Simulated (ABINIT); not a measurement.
System: wurtzite MgO, space group P6_3mc (No. 186), 4 atoms in the cell.

```
Mg O
1.0
     3.30779    0.00000    0.00000
    -1.65389    2.86463    0.00000
     0.00000    0.00000    4.98288
Mg O
2 2
Cartesian
  1.6539 0.9549 2.5022
  0.0000 1.9098 0.0108
  1.6539 0.9549 4.4968
  0.0000 1.9098 2.0053
```

Computed with ABINIT 10.8.3 (patched build): LDA, JTH PAW LDA v2.0, no spin polarisation, no spin-orbit coupling, 9×9×6 k mesh, 626 eV cutoff, Fermi-Dirac smearing of 0.05 eV.

What does the calculation give for the electronic structure? The path is Γ–M–K–Γ–A–L–H–A.

The material is gapped. The gap along this path is 3.36 eV and direct: both edges lie at Γ. The top valence level at Γ is a single band, not degenerate (spin aside). The direct gaps are 7.92 eV at L, 6.49 eV at A and 3.36 eV at Γ. Within the window shown, the tallest peak of the filled states lies 0.7 eV under the valence-band top, at about 6.2 states per eV and cell.

LDA, GGA and most meta-GGA functionals understate gaps. The cell is at −4 GPa in this functional. The usual form of MgO is rocksalt.

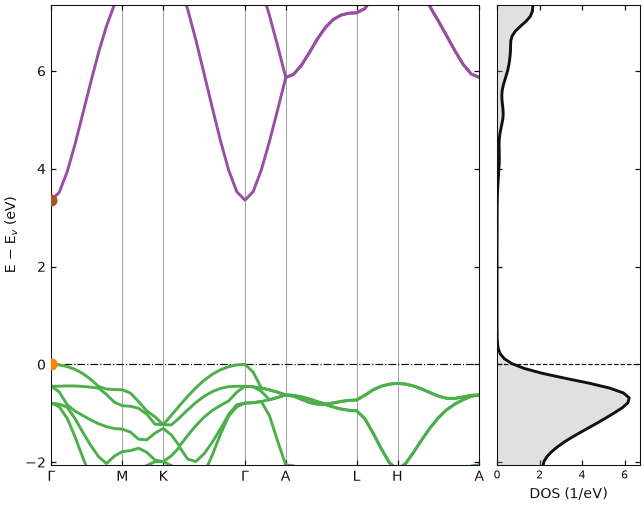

Band structure and density of states. Energies are counted from the top of the valence band. The path runs straight from each named point to the next. The DOS curve is built from the levels of the k mesh with Gaussians 0.55 eV wide, which also blur the band edges; ripples of that width can come from the mesh.

A run of the LDA band structure behind this (4 atoms in its input) took 46 s on one thread of AMD EPYC 9R45 (Zen 5). The command was `abinit run.abi > log 2>&1`. The host was shared with other jobs, which can slow a run.
